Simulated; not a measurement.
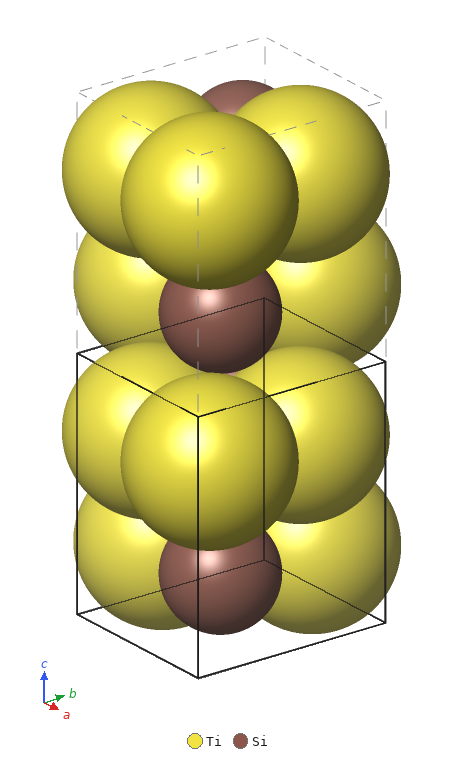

View slightly off an axis, drawn as a space-filling model. A 1×1×2 array of cells is drawn; the conventional unit cell has the solid edges.

Ti3Si, space group P6_3/mmc (No. 194), a = 5.58 Å, b = 5.58 Å, c = 4.81 Å, α = 90.00°, β = 90.00°, γ = 120.00°.

Theory: DFT PBEsol, scalar-relativistic, plane waves, PAW. Numerical settings: plane waves to 420 eV, a 12×12×10 grid in reciprocal space, Gaussian smearing of 0.15 eV, no spin polarisation.

Question: What is the band gap, if any?

Answer: No gap: in this calculation bands cross the Fermi level.

Question: How far is the cell from zero pressure?

Answer: The computed pressure is -8.8 GPa (stretched: it would shrink). The stress isn't hydrostatic: its largest component is 15.7 GPa in size.

Source of the structure: a structure listed in the Materials Project. The cell was then strained or its atoms displaced on purpose. The program was used for an electronic-structure calculation on it.

At this level of theory the run's own cell isn't at rest (stretched, at -9 GPa), so its distances can differ from those at equilibrium, the more so the softer the solid.

Run time: the PBEsol single point behind this (8 atoms in its input) took 57 s on 2 threads of Arm Neoverse N1, with a peak memory of 0.76 GiB. Command: `dft run input.yaml --threads 2 --pin off --max-ram 5120MiB --backend cpu --events-out ev --progress --plain --runs-dir out`. The host was shared, so the time is rough. The program was a development build.
